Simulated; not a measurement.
CrSe2 (space group C2/m, No. 12). Coordinates: coordinates from a relaxation with DFT r2SCAN, scalar-relativistic, plane waves, PAW.

```
Cr Se
1.0
     5.97361    0.00000    0.00000
     0.00000    3.44941    0.00000
    -0.98875    0.00000   11.44352
Cr Se
2 4
Direct
  0.00000 0.00000 0.00000
  0.50000 0.50000 0.00000
  0.31169 0.00000 0.86891
  0.68831 0.00000 0.13109
  0.81169 0.50000 0.86891
  0.18831 0.50000 0.13109
```

Bonds are taken as Cr–Se below 2.8 Å. Simplification: prune 0- and 1-connected atoms, fold 2-connected ones into links.

What net does this leave?

The result is a binodal (3,6)-connected, two-periodic (layers) net: Se is a 3-connected node; Cr is a 6-connected node, in the ratio 2:1. It is the kgd net, known from the layers of CdI2 (1T type). The layers lie parallel to (001).

```
node  links  point symbol        coordination sequence
  Se      3           4^3  3 12 9 24 15 36 21 48 27 60
  Cr      6   4^6.6^6.8^3  6 6 18 12 30 18 42 24 54 30
```

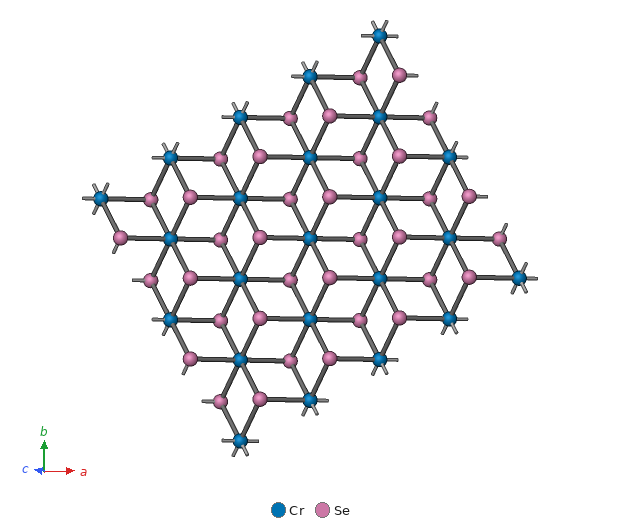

Nodes are coloured by topological kind. One layer is drawn. Short stubs are edges that leave the cut-out.

Time and hardware: the r2SCAN cell relaxation behind this (3 atoms in its input) took 25 min of wall time on one thread of Arm Neoverse V1. The command was `dft run input.yaml --threads 1 --pin off --max-ram 2560MiB --backend cpu --events-out ev --progress --plain --runs-dir out`. The host was shared with other jobs. The program was a development build.
